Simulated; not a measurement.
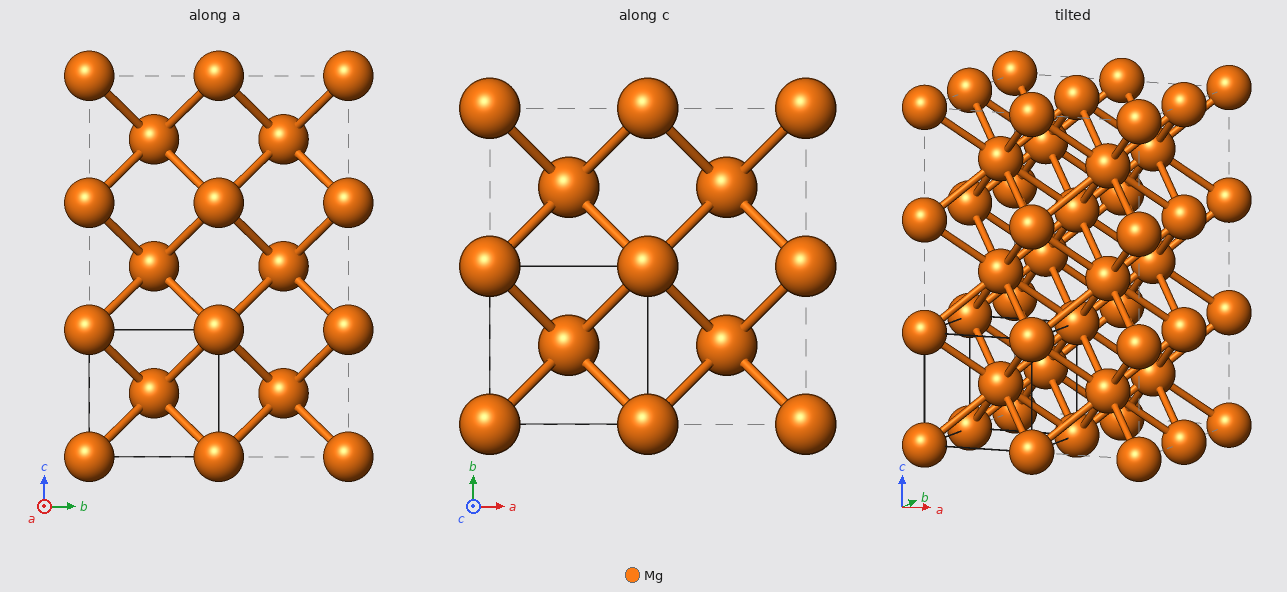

An orthographic ball-and-stick view of the structure, along the a axis, along the c axis and slightly off an axis. Shown are 2×2×3 repeats of the drawn cell (a repeat of the simulation cell), one of them outlined in solid lines. Cell: a = 3.012 Å, b = 3.012 Å, c = 2.953 Å, α = 90.00°, β = 90.00°, γ = 90.00°.

- The element is magnesium.
- Strictly the space group is I4/mmm (No. 139, within 0.01 Å). It is a distorted form of a body-centred cubic structure, space group Im-3m (No. 229) within 0.25 Å: body-centred cubic (W type).
- The cell holds two atoms.

Origin of the cell: a structure as deposited in the Crystallography Open Database. The cell was then strained or its atoms displaced on purpose. It was run through an electronic-structure code as a DFT input.

At this level of theory the cell isn't at rest (compressed, at 48 GPa), so its distances can differ from those at equilibrium, the more so the softer the solid.

Timing: the run behind this needed 10 s on one thread of Intel Xeon 6975P-C (Granite Rapids), with a peak memory of 0.42 GiB. The host was shared, and the program was a development build.
